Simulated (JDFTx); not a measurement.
# Energy of Rb along an even scaling of the cell

System: Rb (I4/mmm, 1 atom in the cell).
Method: Kohn-Sham DFT of a periodic cell, PBE, PseudoDojo-SR-PBE-0.5-standard, no spin polarisation (JDFTx 1.7.0 (patched build)).

The 7 runs differ only in the geometry, by an even scaling of the cell at fixed fractional positions. The structure derives from a Materials Project entry.

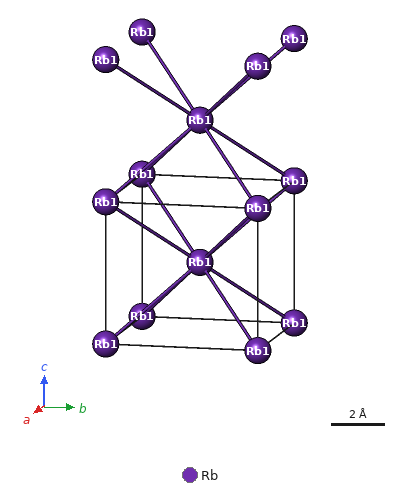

Figure 1. The structure of run 4 (ball-and-stick view of the cell 2 times as large as that of the calculation, set on its symmetry axes, repeated 1 × 1 × 2, seen slightly off an axis; atoms are numbered from 1 in the order of the input).

### Input of run 4
```
lattice \
   -5.5832182502     5.5832182502     5.5832182502 \
    5.5832182502    -5.5832182502     5.5832182502 \
    5.1605495082     5.1605495082    -5.1605495082
coords-type Lattice
ion Rb     0.0000000000     0.0000000000     0.0000000000 1

ion-species pseudo/Rb.upf
elec-cutoff 23
elec-ex-corr gga-PBE
kpoint-folding 7 7 7
elec-smearing Fermi 0.0018374661
elec-n-bands 10
electronic-SCF nIterations 100 energyDiffThreshold 1e-09
electronic-minimize nIterations 30 energyDiffThreshold 1e-7
forces-output-coords Cartesian

dump-name run.$VAR
dump End Ecomponents EigStats BandEigs Kpoints Forces Stress
```

Command:
```bash
jdftx -c 1 -i Rb.in -o Rb.out
```

Run 5 differs from it as follows:
```diff
-   -5.5832182502     5.5832182502     5.5832182502 \
-    5.5832182502    -5.5832182502     5.5832182502 \
-    5.1605495082     5.1605495082    -5.1605495082
+   -5.6201942832     5.6201942832     5.6201942832 \
+    5.6201942832    -5.6201942832     5.6201942832 \
+    5.1947263288     5.1947263288    -5.1947263288
```

### Results, with one run withheld

```tsv
run	volume per atom (Å³)	free energy per atom, from the lowest run given (meV)	pressure (GPa)
1	89.631	0.11	0.02
2	91.538	0.00	−0.04
3	93.445	0.56	−0.09
4	95.352	1.73	−0.14
5	97.259	?	?
6	99.166	5.67	−0.22
7	101.073	8.33	−0.26
```

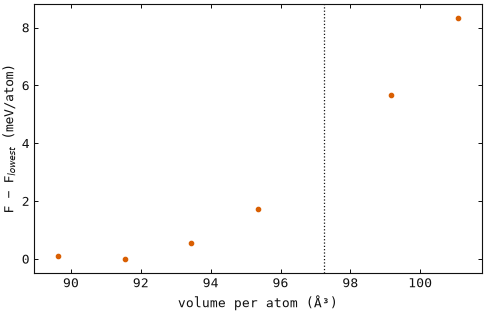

Figure 2. Free energy per atom of the runs given; the dotted line marks run 5.

Estimate the energy of run 5 from the others.

A cubic polynomial in V^(−2/3) (the Birch–Murnaghan form), fitted to the 6 runs given, misses them by under 0.01 meV per atom. With x = V^(−2/3) − 0.04807 Å⁻², it reads F = 1.3906 − 2047.3 x + 7.3149e+05 x² − 3.9463e+05 x³ (meV per atom). At run 5 it gives 3.45 meV per atom, and the run itself gives 3.45. The slope of the fit gives a pressure −dF/dV of −0.17 GPa there, and the run prints −0.19 GPa. The fit has its minimum at 90.881 Å³ per atom, where V d²F/dV² gives 2.8 GPa. Cell shape and fractional positions are held, so this is the stiffness under even scaling; the relaxed bulk modulus wasn't computed.

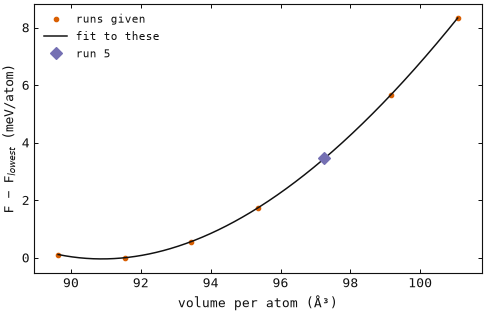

Figure 3. The fit and the withheld run.

### Some lines of the output (run 5)
```
[...]
elec-smearing Fermi 0.00183747
unit cell volume = 656.335
     Etot =      -24.2914910547217247
        F =      -24.2917515424159909
	HOMO-LUMO gap: +0.002066
	Optical gap  : +0.042848 at state 3 ( [ +0.000000 +0.000000 +0.428571 ] spin 0 )
```

Notes on the run: WARNING: large normalization error in atomic orbital 2s (integral: 0.975321).

Time and hardware: 7 timed runs behind this (PBE equation of state) took 46 to 91 s of wall time each (median 87 s), on one thread of Arm Neoverse V1. The hosts were shared with other jobs.
